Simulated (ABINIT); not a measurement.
## Band-structure run, with input and output: Bi2Te2S (part 3 of 3)

The same run, continued: Bi2Te2S (R-3m, 5 atoms in the cell); Kohn-Sham DFT of a periodic cell, PBEsol, JTH PAW PBE v2.0, no spin polarisation (ABINIT 10.8.3); cutoff 598.65 eV, 7×7×7 k-mesh, fermi-dirac of 0.05 eV. The structure derives from an entry of the Crystallography Open Database.

Geometry of the input (Å; fractional positions):
```
2.1627  1.2486  10.0236
-2.1627  1.2486  10.0236
0.0000  -2.4973  10.0236
Bi 0.3920  0.3920  0.3920
Bi 0.6080  0.6080  0.6080
Te 0.7880  0.7880  0.7880
Te 0.2120  0.2120  0.2120
S  0.0000  0.0000  0.0000
```

Output, continued
```
  6.05E-12  9.92E-12  6.61E-12  9.89E-12  3.86E-12  6.56E-12  4.88E-12  6.46E-12
  9.36E-08  6.83E-06  3.58E-05
 -8.4495E-01 -8.4478E-01 -8.4470E-01 -8.4446E-01 -8.4443E-01 -8.4414E-01
 -8.4413E-01 -8.4410E-01 -8.4407E-01 -8.4404E-01 -4.4840E-01 -4.1198E-01
 -4.0463E-01 -3.6731E-01 -3.6658E-01 -1.8584E-01 -1.3308E-01 -1.2471E-01
 -1.0733E-01 -9.8199E-02 -8.7381E-02 -7.6802E-02 -4.5905E-02 -2.8897E-02
  3.9917E-02  6.0030E-02  1.0543E-01  1.0639E-01  1.1247E-01  1.2207E-01
  1.4969E-01  1.8033E-01  3.0324E-01  3.2262E-01  3.2891E-01
 Non-SCF case, kpt   11 (  0.50000  0.07080 -0.07080), residuals and eigenvalues=
  6.25E-12  7.55E-12  6.25E-12  3.69E-12  5.38E-12  6.32E-12  8.18E-12  7.82E-12
  5.46E-12  4.53E-12  1.92E-12  4.13E-12  8.45E-12  8.14E-12  4.54E-12  3.24E-12
  5.33E-12  8.99E-12  6.24E-12  6.60E-12  9.05E-12  9.18E-12  3.47E-12  5.91E-12
  1.00E-11  4.92E-12  8.55E-12  5.80E-12  6.62E-12  8.30E-12  7.71E-12  3.63E-12
  3.02E-08  1.25E-06  1.60E-05
 -8.4486E-01 -8.4470E-01 -8.4468E-01 -8.4446E-01 -8.4445E-01 -8.4419E-01
 -8.4418E-01 -8.4411E-01 -8.4410E-01 -8.4404E-01 -4.4660E-01 -4.0900E-01
 -4.0212E-01 -3.7124E-01 -3.6886E-01 -1.8242E-01 -1.4485E-01 -1.3618E-01
 -1.0433E-01 -8.5985E-02 -7.9408E-02 -6.9857E-02 -6.8084E-02 -4.7906E-02
  6.6300E-02  8.0358E-02  9.9940E-02  1.0649E-01  1.1110E-01  1.1272E-01
  1.6560E-01  1.8056E-01  2.8975E-01  3.0639E-01  3.1733E-01
 Non-SCF case, kpt   12 (  0.50000  0.10621 -0.10621), residuals and eigenvalues=
  4.37E-12  9.08E-12  7.14E-12  5.44E-12  9.03E-12  6.99E-12  6.54E-12  2.95E-12
  6.75E-12  3.88E-12  3.28E-12  9.90E-12  4.77E-12  3.12E-12  9.81E-12  4.03E-12
  8.54E-12  6.61E-12  5.20E-12  4.57E-12  4.81E-12  3.84E-12  3.44E-12  6.68E-12
  4.02E-12  5.42E-12  5.96E-12  6.00E-12  4.96E-12  6.92E-12  6.42E-12  6.56E-12
  3.52E-09  5.32E-09  6.25E-07
 -8.4475E-01 -8.4463E-01 -8.4459E-01 -8.4448E-01 -8.4446E-01 -8.4427E-01
 -8.4425E-01 -8.4414E-01 -8.4410E-01 -8.4406E-01 -4.4410E-01 -4.0426E-01
 -3.9823E-01 -3.7710E-01 -3.7291E-01 -1.7688E-01 -1.5227E-01 -1.4683E-01
 -1.0176E-01 -9.1055E-02 -8.3181E-02 -7.5751E-02 -6.0353E-02 -5.2020E-02
  7.7932E-02  9.4828E-02  9.5935E-02  1.0278E-01  1.0941E-01  1.1351E-01
  1.9010E-01  1.9469E-01  2.6995E-01  2.8063E-01  3.0193E-01
 Non-SCF case, kpt   13 (  0.50000  0.14161 -0.14161), residuals and eigenvalues=
  5.90E-12  3.57E-12  9.23E-12  4.09E-12  8.90E-12  9.60E-12  6.62E-12  6.47E-12
  9.64E-12  6.77E-12  9.27E-12  6.97E-12  7.09E-12  8.48E-12  8.75E-12  6.88E-12
  8.68E-12  4.53E-12  4.18E-12  9.00E-12  3.59E-12  5.22E-12  4.62E-12  4.39E-12
  4.98E-12  6.33E-12  5.62E-12  7.31E-12  6.64E-12  8.94E-12  5.80E-12  5.41E-12
  2.79E-10  3.99E-10  4.44E-07
 -8.4468E-01 -8.4453E-01 -8.4451E-01 -8.4451E-01 -8.4445E-01 -8.4437E-01
 -8.4432E-01 -8.4417E-01 -8.4410E-01 -8.4408E-01 -4.4179E-01 -3.9835E-01
 -3.9426E-01 -3.8272E-01 -3.7867E-01 -1.6955E-01 -1.5507E-01 -1.5358E-01
 -1.1568E-01 -9.7345E-02 -9.0193E-02 -7.6840E-02 -4.3735E-02 -4.2726E-02
  5.9313E-02  8.0926E-02  1.0421E-01  1.0440E-01  1.2053E-01  1.2663E-01
  2.1919E-01  2.2189E-01  2.5153E-01  2.5598E-01  2.8165E-01
 Non-SCF case, kpt   14 (  0.50000  0.17701 -0.17701), residuals and eigenvalues=
  8.49E-12  8.01E-12  8.80E-12  9.78E-12  8.00E-12  8.54E-12  6.14E-12  4.83E-12
  9.48E-12  8.49E-12  2.29E-12  5.47E-12  6.36E-12  1.59E-12  1.34E-12  8.83E-12
  6.28E-12  9.60E-12  8.20E-12  6.07E-12  9.25E-12  8.48E-12  8.41E-12  8.67E-12
  4.57E-12  5.47E-12  4.17E-12  6.13E-12  7.93E-12  8.03E-12  5.70E-12  8.10E-11
  8.35E-08  8.44E-08  1.55E-07
 -8.4467E-01 -8.4451E-01 -8.4450E-01 -8.4446E-01 -8.4446E-01 -8.4441E-01
 -8.4435E-01 -8.4417E-01 -8.4410E-01 -8.4409E-01 -4.4125E-01 -3.9547E-01
 -3.9443E-01 -3.8333E-01 -3.8121E-01 -1.6146E-01 -1.5481E-01 -1.5448E-01
 -1.2912E-01 -1.1469E-01 -8.2143E-02 -7.1185E-02 -3.6347E-02 -2.8653E-02
  4.3300E-02  6.5589E-02  1.0183E-01  1.0188E-01  1.3549E-01  1.3774E-01
  2.2328E-01  2.3214E-01  2.5663E-01  2.6056E-01  2.6629E-01

--- !ResultsGS
iteration_state: {dtset: 2, }
comment   : Summary of ground state results
lattice_vectors:
- [  4.0869397,   2.3595958,  18.9418487, ]
- [ -4.0869397,   2.3595958,  18.9418487, ]
- [  0.0000000,  -4.7191915,  18.9418487, ]
lattice_lengths: [  19.52087,   19.52087,   19.52087, ]
lattice_angles: [ 24.170,  24.170,  24.170, ] # degrees, (23, 13, 12)
lattice_volume:   1.0959972E+03
convergence: {deltae:  0.000E+00, res2:  0.000E+00, residm:  9.995E-12, diffor:  0.000E+00, }
etotal    :  -1.71410605E+02
entropy   :   0.00000000E+00
fermie    :   4.02702035E-03
cartesian_stress_tensor: null
pressure_GPa: null
xred      :
- [  3.9200E-01,   3.9200E-01,   3.9200E-01, Bi]
- [  6.0800E-01,   6.0800E-01,   6.0800E-01, Bi]
- [  7.8800E-01,   7.8800E-01,   7.8800E-01, Te]
- [  2.1200E-01,   2.1200E-01,   2.1200E-01, Te]
- [  0.0000E+00,   0.0000E+00,   0.0000E+00,  S]
cartesian_forces: null
force_length_stats: {min: null, max: null, mean: null, }
...

 Integrated electronic density in atomic spheres:
 ------------------------------------------------
 Atom  Sphere_radius  Integrated_density
    1        2.41231         12.03902582
    2        2.41231         12.03902582
    3        2.31107          3.06397225
    4        2.31107          3.06397225
    5        1.90380          3.47154174

================================================================================

 ----iterations are completed or convergence reached----

 Mean square residual over all n,k,spin=   64.201E-13; max=  99.954E-13
 reduced coordinates (array xred) for    5 atoms
       0.392000000000      0.392000000000      0.392000000000
       0.608000000000      0.608000000000      0.608000000000
       0.788000000000      0.788000000000      0.788000000000
       0.212000000000      0.212000000000      0.212000000000
       0.000000000000      0.000000000000      0.000000000000

 cartesian coordinates (angstrom) at end:
    1     -0.00000000000000    -0.00000000003920    11.78774730240240
    2      0.00000000000000    -0.00000000006080    18.28303663229759
    3      0.00000000000000    -0.00000000007880    23.69577774054360
    4     -0.00000000000000    -0.00000000002120     6.37500619415640
    5      0.00000000000000     0.00000000000000     0.00000000000000
 length scales=  1.889726125908  1.889726125908  1.889726125908 bohr
              =  1.000000000000  1.000000000000  1.000000000000 angstroms
 Eigenvalues (hartree) for nkpt=  14  k points:
 kpt#   1, nband= 35, wtk=  1.00000, kpt=  0.0000  0.0000  0.0000 (reduced coord)
  -0.84472   -0.84472   -0.84470   -0.84470   -0.84454   -0.84449   -0.84422   -0.84422
  -0.84407   -0.84407   -0.49690   -0.45015   -0.42846   -0.32474   -0.32196   -0.08783
  -0.08195   -0.08195   -0.07141   -0.04207   -0.04207   -0.02214   -0.02214    0.00086
   0.00708    0.03532    0.03532    0.08044    0.08962    0.08962    0.20532    0.21540
   0.23782    0.23782    0.24312
 kpt#   2, nband= 35, wtk=  1.00000, kpt=  0.0625  0.0000  0.0000 (reduced coord)
  -0.84472   -0.84470   -0.84470   -0.84468   -0.84453   -0.84447   -0.84423   -0.84423
  -0.84408   -0.84407   -0.49576   -0.44911   -0.42764   -0.32628   -0.32229   -0.09915
  -0.08440   -0.07962   -0.07106   -0.04086   -0.03989   -0.03625   -0.02740   -0.01179
   0.02285    0.04151    0.05112    0.08177    0.08312    0.08837    0.19674    0.21223
   0.23788    0.23803    0.24867
 kpt#   3, nband= 35, wtk=  1.00000, kpt=  0.1250  0.0000  0.0000 (reduced coord)
  -0.84475   -0.84471   -0.84463   -0.84462   -0.84450   -0.84444   -0.84427   -0.84424
  -0.84412   -0.84406   -0.49236   -0.44602   -0.42523   -0.33069   -0.32366   -0.11175
  -0.09425   -0.09047   -0.07529   -0.05000   -0.04024   -0.03676   -0.03201   -0.02733
   0.04277    0.05491    0.06525    0.07793    0.08537    0.08790    0.18087    0.20535
   0.24101    0.24429    0.26279
 kpt#   4, nband= 35, wtk=  1.00000, kpt=  0.1875  0.0000  0.0000 (reduced coord)
  -0.84479   -0.84472   -0.84455   -0.84452   -0.84446   -0.84443   -0.84430   -0.84426
  -0.84416   -0.84406   -0.48682   -0.44110   -0.42141   -0.33781   -0.32649   -0.12321
  -0.11139   -0.09799   -0.09452   -0.05509   -0.05173   -0.03732   -0.03517   -0.02321
   0.04245    0.06603    0.06972    0.07953    0.08530    0.11018    0.16451    0.20862
   0.25037    0.25506    0.25747
 kpt#   5, nband= 35, wtk=  1.00000, kpt=  0.2500  0.0000  0.0000 (reduced coord)
  -0.84483   -0.84474   -0.84449   -0.84446   -0.84442   -0.84441   -0.84427   -0.84425
  -0.84418   -0.84406   -0.47938   -0.43474   -0.41644   -0.34729   -0.33118   -0.13960
  -0.12212   -0.10826   -0.10545   -0.07066   -0.06302   -0.03432   -0.03352   -0.02492
   0.03551    0.06511    0.07073    0.08984    0.09615    0.12824    0.15182    0.22366
   0.23418    0.26643    0.26957
 kpt#   6, nband= 35, wtk=  1.00000, kpt=  0.3125  0.0000  0.0000 (reduced coord)
  -0.84489   -0.84476   -0.84457   -0.84442   -0.84441   -0.84429   -0.84424   -0.84419
  -0.84416   -0.84406   -0.47045   -0.42767   -0.41080   -0.35805   -0.33798   -0.15856
  -0.12409   -0.11646   -0.11194   -0.08523   -0.07234   -0.04372   -0.03267   -0.02510
   0.03412    0.05973    0.07076    0.10016    0.10963    0.13550    0.14512    0.21164
   0.24877    0.28480    0.28800
 kpt#   7, nband= 35, wtk=  1.00000, kpt=  0.3750  0.0000  0.0000 (reduced coord)
  -0.84493   -0.84478   -0.84465   -0.84444   -0.84441   -0.84419   -0.84417   -0.84416
  -0.84410   -0.84406   -0.46091   -0.42096   -0.40568   -0.36759   -0.34672   -0.17388
  -0.12111   -0.12014   -0.11690   -0.09740   -0.07923   -0.06075   -0.03235   -0.02231
   0.03103    0.05473    0.07918    0.10432    0.12051    0.13300    0.14329    0.19540
   0.27391    0.30334    0.31660
 kpt#   8, nband= 35, wtk=  1.00000, kpt=  0.4375  0.0000  0.0000 (reduced coord)
  -0.84497   -0.84480   -0.84469   -0.84446   -0.84441   -0.84413   -0.84413   -0.84412
  -0.84406   -0.84405   -0.45262   -0.41563   -0.40409   -0.37102   -0.35661   -0.18365
  -0.12034   -0.12000   -0.11493   -0.10633   -0.08344   -0.07668   -0.03229   -0.02004
   0.02701    0.05139    0.09291    0.10524    0.12311    0.12736    0.14312    0.18583
   0.29495    0.32178    0.33156
 kpt#   9, nband= 35, wtk=  1.00000, kpt=  0.5000  0.0000  0.0000 (reduced coord)
  -0.84498   -0.84480   -0.84471   -0.84446   -0.84442   -0.84411   -0.84411   -0.84410
  -0.84406   -0.84403   -0.44904   -0.41300   -0.40549   -0.36595   -0.36586   -0.18700
  -0.12105   -0.11896   -0.11306   -0.10794   -0.08486   -0.08472   -0.03229   -0.01914
   0.02527    0.05022    0.10472    0.10584    0.11209    0.12967    0.14289    0.18286
   0.30718    0.32251    0.33505
 kpt#  10, nband= 35, wtk=  1.00000, kpt=  0.5000  0.0354 -0.0354 (reduced coord)
  -0.84495   -0.84478   -0.84470   -0.84446   -0.84443   -0.84414   -0.84413   -0.84410
  -0.84407   -0.84404   -0.44840   -0.41198   -0.40463   -0.36731   -0.36658   -0.18584
  -0.13308   -0.12471   -0.10733   -0.09820   -0.08738   -0.07680   -0.04590   -0.02890
   0.03992    0.06003    0.10543    0.10639    0.11247    0.12207    0.14969    0.18033
   0.30324    0.32262    0.32891
 kpt#  11, nband= 35, wtk=  1.00000, kpt=  0.5000  0.0708 -0.0708 (reduced coord)
  -0.84486   -0.84470   -0.84468   -0.84446   -0.84445   -0.84419   -0.84418   -0.84411
  -0.84410   -0.84404   -0.44660   -0.40900   -0.40212   -0.37124   -0.36886   -0.18242
  -0.14485   -0.13618   -0.10433   -0.08598   -0.07941   -0.06986   -0.06808   -0.04791
   0.06630    0.08036    0.09994    0.10649    0.11110    0.11272    0.16560    0.18056
   0.28975    0.30639    0.31733
 kpt#  12, nband= 35, wtk=  1.00000, kpt=  0.5000  0.1062 -0.1062 (reduced coord)
  -0.84475   -0.84463   -0.84459   -0.84448   -0.84446   -0.84427   -0.84425   -0.84414
  -0.84410   -0.84406   -0.44410   -0.40426   -0.39823   -0.37710   -0.37291   -0.17688
  -0.15227   -0.14683   -0.10176   -0.09106   -0.08318   -0.07575   -0.06035   -0.05202
   0.07793    0.09483    0.09593    0.10278    0.10941    0.11351    0.19010    0.19469
   0.26995    0.28063    0.30193
 kpt#  13, nband= 35, wtk=  1.00000, kpt=  0.5000  0.1416 -0.1416 (reduced coord)
  -0.84468   -0.84453   -0.84451   -0.84451   -0.84445   -0.84437   -0.84432   -0.84417
  -0.84410   -0.84408   -0.44179   -0.39835   -0.39426   -0.38272   -0.37867   -0.16955
  -0.15507   -0.15358   -0.11568   -0.09734   -0.09019   -0.07684   -0.04373   -0.04273
   0.05931    0.08093    0.10421    0.10440    0.12053    0.12663    0.21919    0.22189
   0.25153    0.25598    0.28165
 kpt#  14, nband= 35, wtk=  1.00000, kpt=  0.5000  0.1770 -0.1770 (reduced coord)
  -0.84467   -0.84451   -0.84450   -0.84446   -0.84446   -0.84441   -0.84435   -0.84417
  -0.84410   -0.84409   -0.44125   -0.39547   -0.39443   -0.38333   -0.38121   -0.16146
  -0.15481   -0.15448   -0.12912   -0.11469   -0.08214   -0.07118   -0.03635   -0.02865
   0.04330    0.06559    0.10183    0.10188    0.13549    0.13774    0.22328    0.23214
   0.25663    0.26056    0.26629

== END DATASET(S) ==============================================================
================================================================================

 -outvars: echo values of variables after computation  --------
            acell      1.8897261259E+00  1.8897261259E+00  1.8897261259E+00 Bohr
           etotal1    -1.7141060514E+02
            fcart1    -1.5139904766E-19  3.2870161114E-18  8.0654605357E-03
                       1.5139904766E-19 -9.3444572278E-19 -8.0654605357E-03
                      -5.9849931756E-19 -4.0488305908E-18 -1.4833231407E-02
                       5.9849931756E-19  2.4804503318E-18  1.4833231407E-02
                       1.9259299444E-35 -7.8419012953E-19  3.4694469520E-19
            rprim      2.1627153757E+00  1.2486443043E+00  1.0023594645E+01
                      -2.1627153757E+00  1.2486443043E+00  1.0023594645E+01
                       0.0000000000E+00 -2.4972886087E+00  1.0023594645E+01
           strten1     1.2636678283E-04  1.2636678296E-04  1.5755676023E-04
                       3.7557216694E-14  0.0000000000E+00  0.0000000000E+00
           xangst     -3.7579508640E-17 -3.9200332498E-11  1.1787747302E+01
                       2.9917881720E-17 -6.0800491460E-11  1.8283036632E+01
                       1.8472892419E-17 -7.8800616016E-11  2.3695777741E+01
                      -1.8472892419E-17 -2.1200202008E-11  6.3750061942E+00
                       0.0000000000E+00  0.0000000000E+00  0.0000000000E+00
             xred      3.9200000000E-01  3.9200000000E-01  3.9200000000E-01
                       6.0800000000E-01  6.0800000000E-01  6.0800000000E-01
                       7.8800000000E-01  7.8800000000E-01  7.8800000000E-01
                       2.1200000000E-01  2.1200000000E-01  2.1200000000E-01
                       0.0000000000E+00  0.0000000000E+00  0.0000000000E+00
 Calculation completed.
```

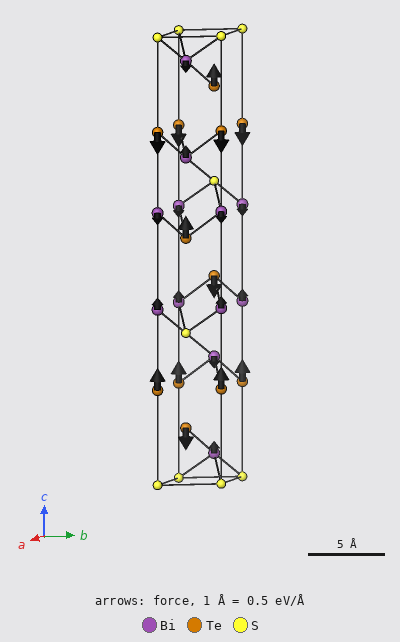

Forces on the atoms as black arrows (ball-and-stick view of the cell 3 times as large as that of the calculation, set on its symmetry axes, seen slightly off an axis). The largest act on Te3, Te4 (0.76 eV/Å); Bi1, Bi2 (0.41 eV/Å). Atoms are counted from 1 in the order of the input and aren't labelled in the picture. The geometry is not a stationary point of this energy.

Results in brief

| quantity | value |
| --- | --- |
| outcome | converged |
| space group (tolerance 0.01 Å) | R-3m (166) |
| electrons treated | 48 |
| free energy | −4664.3202 eV |
| Fermi energy | 0.110 eV |
| gap on the k-point mesh | 0.17 eV |
| gap on the band path | 0.17 eV |
| pressure | −4.02 GPa |
| largest force (length of the vector) | 0.763 eV/Å |
| wall time | 36 min |
| peak memory | 0.99 GiB |

Remarks

Spin–orbit coupling is left out, which matters for Bi.

Hardware used: one thread of Arm Neoverse V1. The host was shared with other jobs.
